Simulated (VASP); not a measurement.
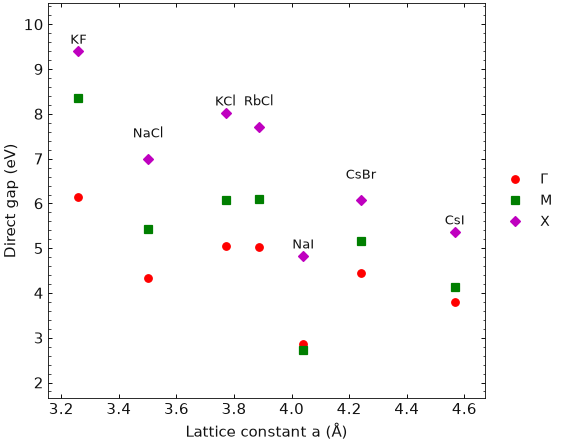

Direct gap at each named k point, for seven CsCl-type crystals against the lattice constant, each in its database cell. All by VASP with PBEsol, without spin-orbit coupling, no moments; potentials: VASP PAW PBE potentials, release 64 (K_sv, F) (KF); VASP PAW PBE potentials, release 64 (Cl, Na_pv) (NaCl); VASP PAW PBE potentials, release 64 (K_sv, Cl) (KCl); VASP PAW PBE potentials, release 64 (Rb_sv, Cl) (RbCl); VASP PAW PBE potentials, release 64 (Na_pv, I) (NaI); VASP PAW PBE potentials, release 64 (Cs_sv, Br) (CsBr); VASP PAW PBE potentials, release 64 (Cs_sv, I) (CsI).

### Does the value at Γ follow the lattice constant?

Loosely: it tends to fall by about 1.5 eV per Å (correlation −0.65). That rests on KF alone: without it the correlation is −0.38. More than one element changes from compound to compound, so size isn't the only cause. The lowest value is 2.85 eV (NaI) and the highest 6.15 eV (KF).

```
compound  a (Å)  k mesh  Γ (eV)  M (eV)  X (eV)  smallest gap found (eV)
      KF  3.259   8×8×8    6.15    8.37    9.40                     6.10
    NaCl  3.502   8×8×8    4.34    5.43    7.00                     3.84
     KCl  3.771   6×6×6    5.06    6.08    8.02                     4.84
    RbCl  3.886   6×6×6    5.03    6.09    7.72                     4.94
     NaI  4.041   4×4×4    2.85    2.72    4.83                     2.19
    CsBr  4.240   6×6×6    4.44    5.16    6.08                     4.44
     CsI  4.567   6×6×6    3.79    4.13    5.37                     3.70
```

The PAW data sets were made with another functional. LDA, GGA and most meta-GGA functionals understate gaps. Spin-orbit coupling is left out, which matters for Cs, I and Br. The usual form of KF is rocksalt. The usual form of NaCl is rocksalt. The usual form of KCl is rocksalt. The cell was derived from a database entry in an earlier step, so it needn't be the measured one. The usual form of RbCl is rocksalt. The cell was derived from a database entry in an earlier step, so it needn't be the measured one. The usual form of NaI is rocksalt. CsBr: the cell was derived from a database entry in an earlier step, so it needn't be the measured one. The cells aren't all at rest for this functional, so they lie at different pressures. In KF, NaCl, KCl, RbCl, NaI and CsI the smallest gap is indirect or lies off these points.

Cost: 7 timed runs behind this (PBEsol single point; inputs of 2 atoms) took 4 to 18 s of wall time each (median 11 s), on one MPI rank of various AMD EPYC and Intel Xeon processors. Launch command: `mpirun -np 1 vasp_std > vasp.out`. The hosts were shared with other jobs.
